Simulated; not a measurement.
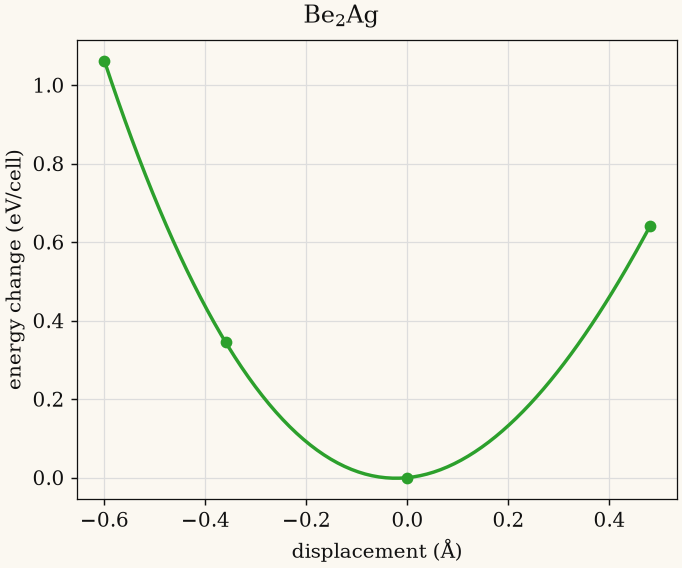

The plot gives the computed energy change against displacement for Be₂Ag, space group Fd-3m (No. 227).

Starting cell:
```xyz
6
Lattice="0.0000 3.1702 3.1702 3.1702 0.0000 3.1702 3.1702 3.1702 0.0000" Properties=species:S:1:pos:R:3 pbc="T T T"
Be    0.7925    0.7925    0.7925
Be    0.7925    2.3776    2.3776
Be    2.3776    2.3776    0.7925
Be    2.3776    0.7925    2.3776
Ag    3.1702    3.1702    3.1702
Ag    4.7552    4.7552    4.7552
```

Computed with an electronic-structure code: one atom of a crystal moved along a line, all else fixed, by plane-wave density functional theory with PAW datasets, free energies less that of the undisturbed cell, pressure positive in compression; scalar-relativistic. Level: PBEsol, no spin polarisation.

```
       setting                                               value
   wave cutoff                                              420 eV
        k mesh                                            14×14×14
   occupations                                            Gaussian
smearing width                                             0.15 eV
       k shift                              (0, 0, 0) (mesh steps)
         start                                             relaxed
    moved atom                                                   1
     direction  (0.9045, -0.3015, -0.3015) (Cartesian unit vector)
```

From this curve and the settings, what does the calculation give for the force along the direction (sum over moved atoms) and pressure at the same points?

The force along the direction (sum over moved atoms) falls from 4.15 eV/Å at displacement −0.60 Å to −2.94 eV/Å at 0.48 Å, and changes sign near 0.00 Å. The pressure goes from 6.721 GPa at displacement −0.60 Å to 4.185 GPa at 0.48 Å, not monotonically, with a low of 0.037 GPa at 0.00 Å.

```
displacement (Å)  force along the direction (sum over moved atoms) (eV/Å)  pressure (GPa)
           -0.60                                                     4.15           6.721
           -0.36                                                     2.02           2.319
            0.00                                                     0.00           0.037
            0.48                                                    -2.94           4.185
```

Timing: 4 of the runs behind this (PBEsol single point; inputs of 6 atoms) took 7.2 s to 1.8 min of wall time each, on one thread of Arm Neoverse V2. Launch command: `dft run input.yaml --threads 1 --pin off --max-ram 2560MiB --backend cpu --events-out ev --progress --plain --runs-dir out`. The hosts were shared with other jobs. The program was a development build.
